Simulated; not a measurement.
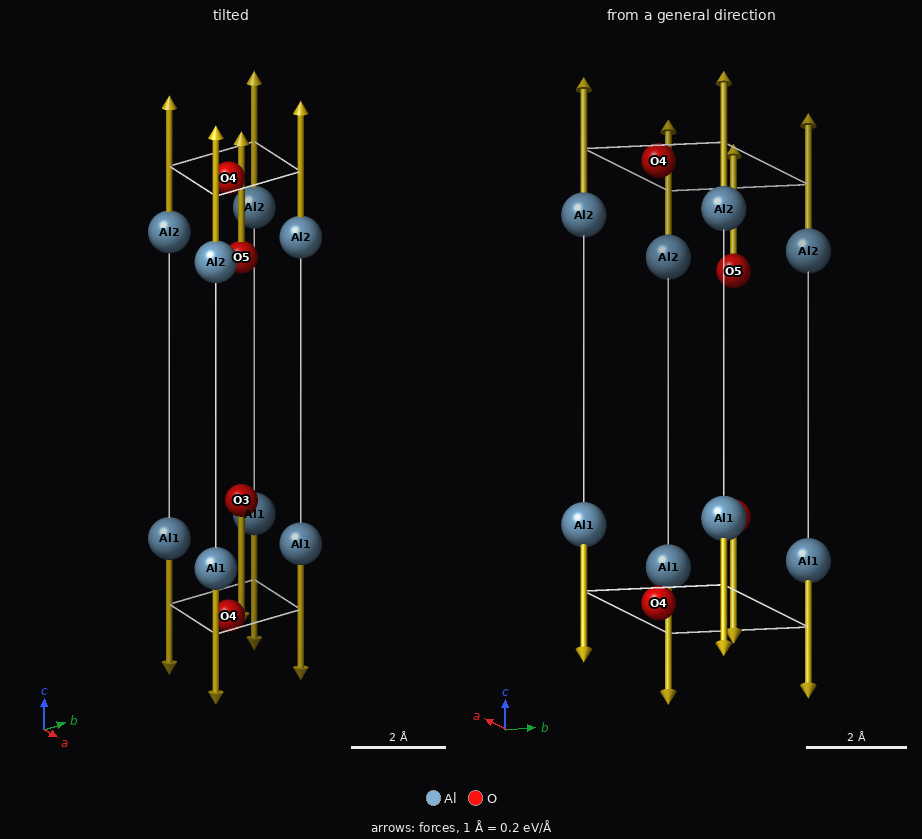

This spheres-only model is shown slightly off an axis and from a general direction. The outline marks the simulation cell. The arrows are the computed forces on the atoms.

System: Al₂O₃. All computed values are from the program, DFT r2SCAN, scalar-relativistic, plane waves, PAW. Settings: plane waves up to 500 eV, k-grid 12×12×4, Gaussian smearing of 0.05 eV, no spin polarisation.

> Is the structure at rest?

No. The atoms still feel forces of up to about 0.51 eV/Å, far above a usual threshold of 0.01 to 0.03 eV/Å.

The cell started as a structure listed in the Materials Project. The cell was then strained or its atoms displaced on purpose. It was run through an electronic-structure code as a DFT input.

The r2SCAN single point behind this (5 atoms in its input) took 9.4 s (wall time) on one thread of Intel Xeon 6975P-C (Granite Rapids), with a peak memory of 0.58 GiB. The host was shared, so the time is rough. The program was a development build.
